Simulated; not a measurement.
# Hf$_{3}$N$_{2}$: what the fields show

Input file:

```
crystal:
  lattice:
    - [1.5994260774, 0.9234290764, 7.7548432223]
    - [-1.5994260774, 0.9234290764, 7.7548432223]
    - [0.0, -1.8468581527, 7.7548432223]
  atoms:
    - { symbol: Hf, position: [0.77941866, 0.77941866, 0.77941866] }
    - { symbol: Hf, position: [0.22058134, 0.22058134, 0.22058134] }
    - { symbol: Hf, position: [0.0, 0.0, 0.0] }
    - { symbol: "N", position: [0.61191553, 0.61191553, 0.61191553] }
    - { symbol: "N", position: [0.38808447, 0.38808447, 0.38808447] }
basis:
  ecutwfc: 700
kpoints:
  mp_grid: { grid: [12, 12, 12] }
hamiltonian:
  xc: r2scan
scf:
  occupations: { method: gaussian, width: 0.1 }
output:
  forces: true
  stress: true
  eigenvalues: true
  write_density: true
  write_potential: true
  elf: true
  volumetric_format: npy
```

Run with:

```sh
dft run input.yaml --threads 1 --pin off --max-ram 2560MiB --backend cpu --events-out ev --progress --plain --runs-dir out
```

Below, planes, directions and counts refer to the conventional cell (a = 3.20 Å, b = 3.20 Å, c = 23.26 Å, α = 90.00°, β = 90.00°, γ = 120.00°).

Space group R-3m; a cell that goes back to a database of computed crystals (as listed there, or changed since), not necessarily the ambient phase.

Theory: DFT r2SCAN, scalar-relativistic, plane waves, PAW.

In a PAW calculation such maps are meaningful between the atoms, not at the nuclei.

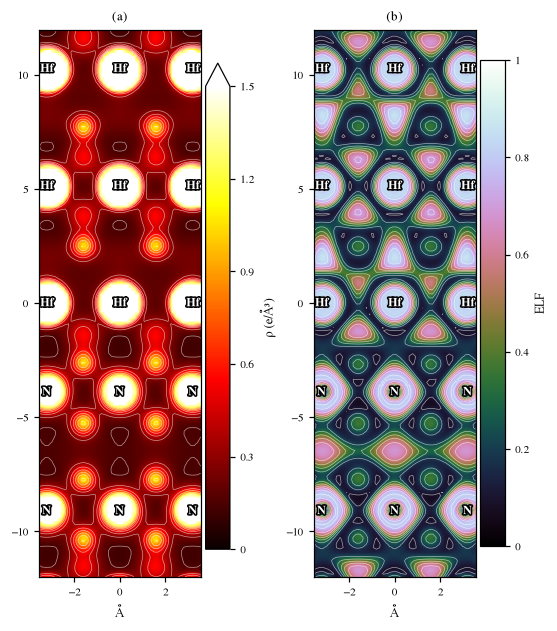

Figure 1. (a) valence pseudo-density; (b) electron localisation function on the (100) plane of the conventional cell.

> Interpret the plot.

- The plane passes through Hf and N nuclei.
- Atoms just off the plane (Hf, 0.9 Å away and N, 0.9 Å away) can leave unmarked features too.
- Hf–Hf (3.20 Å): ρ is about 0.18 e/Å³ halfway; the ELF is about 0.15 at the midpoint (no shared electron pair shows on this line).
- Between the atoms the lowest density in this plane is 0.12 e/Å³.
- The ELF has a maximum of about 0.85 in the space between the atoms, 1.9 Å from four Hf atoms, on no atom or two-centre bond.
- The features right at Hf lie inside the PAW spheres, where the map follows smoothed inner orbitals and isn't to be read closely.

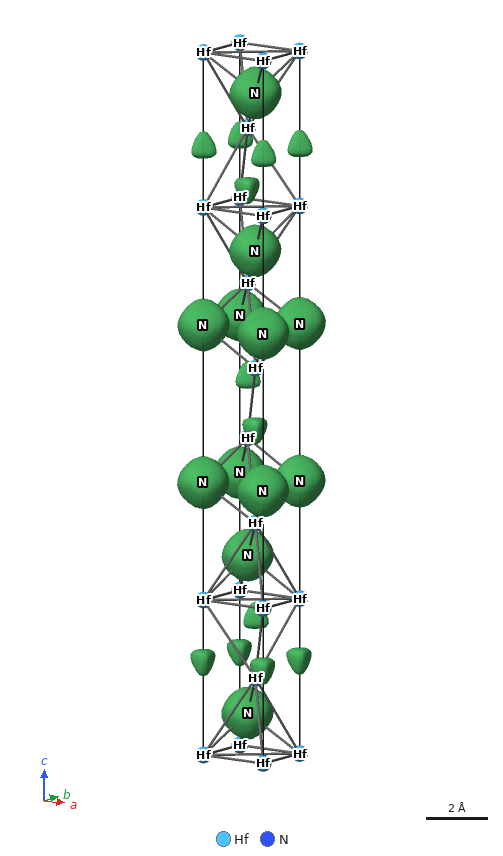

Figure 2. Isosurface of the ELF at 0.75 (green), seen slightly off an axis. Core shells and regions of very low density are left out. Sticks mark near contacts.

> Identify the bonds, lone pairs and shells in this picture.

At this value the surface marks out six regions wrapped around N (the valence shell of each) and six pockets between the atoms, centred on no nucleus (multi-centre or interstitial), counted in one cell of 15 atoms. Any copies at cell faces, edges or corners count once. Profiles from the grid: Hf–N (2.24 Å): the ELF peaks at about 0.80 in the valence shell of N, 0.6 Å from its nucleus, and drops to about 0.15 between the two atoms; no localised pair shows between them. Hf–Hf (3.11 Å): the ELF is about 0.30 at the midpoint (no shared electron pair shows on this line).

> Does the calculation make it a metal, or give it a gap?

It is metallic or semimetallic at this level of theory: no gap opens.

Time and hardware: the r2SCAN single point behind this (5 atoms in its input) took 5.5 min (wall time) on one thread of Intel Xeon at 2.5 GHz (Skylake/Cascade Lake), with a peak memory of 1.3 GiB. The host was shared with other jobs. The program was a development build.
